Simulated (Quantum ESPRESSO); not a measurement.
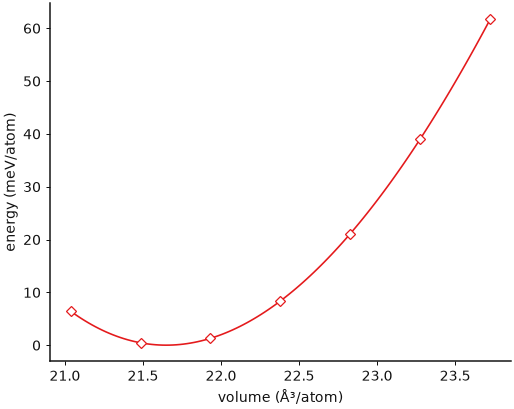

The figure shows the energy against volume for Hf, space group P6_3/mmc (No. 194).

Starting cell:
```xyz
2
Lattice="3.1967 0.0000 0.0000 -1.5983 2.7684 0.0000 0.0000 0.0000 5.0578" Properties=species:S:1:pos:R:3 pbc="T T T"
Hf    1.5984    0.9228    3.7934
Hf    0.0000    1.8456    1.2645
```

Calculation (Quantum ESPRESSO 7.5): plane-wave DFT, no spin polarisation; energies at scaled volumes of the given cell, shape and fractions fixed, counted from the fit's minimum, third-order Birch-Murnaghan fit. Level: PBEsol.

```json
{"setting": "k mesh", "value": "10×10×5"}
{"setting": "occupations", "value": "Fermi–Dirac"}
{"setting": "smearing width", "value": "0.05 eV"}
{"setting": "potentials", "value": "GBRV 1.5 PBEsol"}
{"setting": "wave cutoff", "value": "612.3 eV"}
{"setting": "density cutoff", "value": "4898 eV"}
```

From this curve and the settings, what does the calculation give for the pressure at the same points?

The pressure falls from 3.11 GPa at volume 21.04 Å³/atom to −9.16 GPa at 23.72 Å³/atom, and changes sign near 21.60 Å³/atom.

```csv
volume (Å³/atom),pressure (GPa)
21.04,3.11
21.49,0.57
21.93,-1.75
22.38,-3.87
22.83,-5.80
23.28,-7.56
23.72,-9.16
```

Note: the atomic fractions, and in a volume scan the shape, are frozen while scaling, which makes layered, chain and framework solids too stiff.

The PBEsol equation of state behind this (2 atoms in its input) took 91 s of wall time on 2 MPI ranks of Arm Neoverse V2. Command: `OMP_NUM_THREADS=1 mpirun -n 2 pw.x -nk 2 -in pw.in > pw.out`. The host was shared with other jobs.
